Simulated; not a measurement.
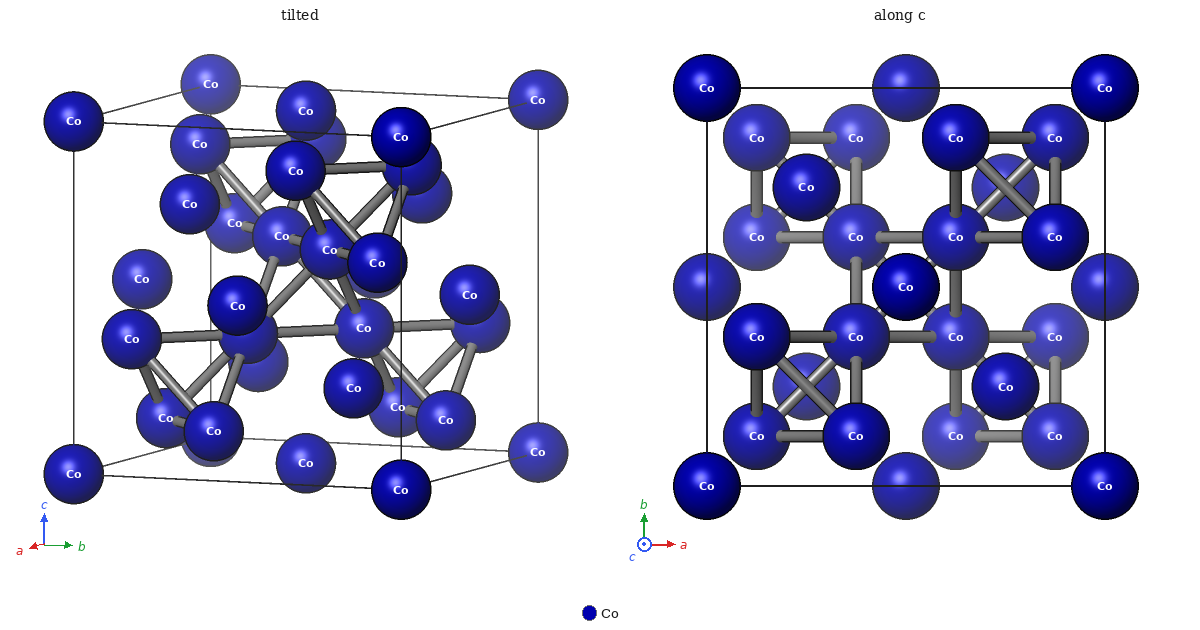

The figure gives a ball-and-stick picture of the atoms, viewed slightly off an axis and along the c axis. The conventional unit cell is drawn as a box. Cell: a = 6.414 Å, b = 6.414 Å, c = 6.414 Å, α = 90.00°, β = 90.00°, γ = 90.00°.

Notes on the structure:

The element is cobalt. The structure has Fd-3m (No. 227) symmetry and a face-centred cubic lattice. The cell holds 24 atoms. Co takes two kinds of site: 8a with no bonds drawn; 16d with six Co at about 2.3 Å. Some metal-metal contacts may not be counted. The bonds build a three-dimensional framework; some Co atoms get no bond from the drawing's distance rule.

Its origin is a structure listed in the Materials Project. Earlier steps of the study, as a rule a relaxation of our own, may have changed the cell and positions, so they can lie some per cent off the listed ones. A calculation with the program used it as input.

A run of the PBEsol single point behind this (6 atoms in its input) took 2.1 min (wall time) on one thread of Arm Neoverse V2, with a peak memory of 0.91 GiB. The host was shared, and the program was a development build.
